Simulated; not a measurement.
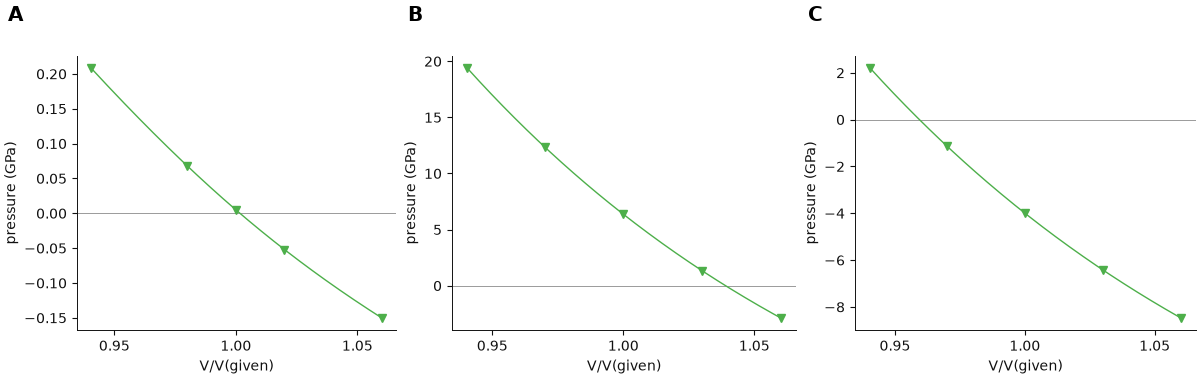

Each panel shows the pressure against V/V(given) for one of these solids: CaO, Fm-3m (No. 225), 14.7 Å³/atom; InRh, Pm-3m (No. 221), 16.3 Å³/atom; Na, Fd-3m (No. 227), 54.3 Å³/atom.

Calculation: periodic Kohn-Sham DFT of a crystal at fixed atoms, scaled to the stated factor times the given cell; pressure positive in compression, energy less spherical unpolarised free atoms. Level: PBE.

> Which panel belongs to which solid?

A is Na (pressure from −0.150 GPa to 0.208 GPa); B is InRh (pressure from −2.9 GPa to 19.4 GPa); C is CaO (pressure from −8.5 GPa to 2.2 GPa).

Cost: 15 timed runs behind this (inputs of 2 atoms) took 1.3 to 25 s of wall time each (median 4 s), on one thread (processor not recorded). The program was a development build.
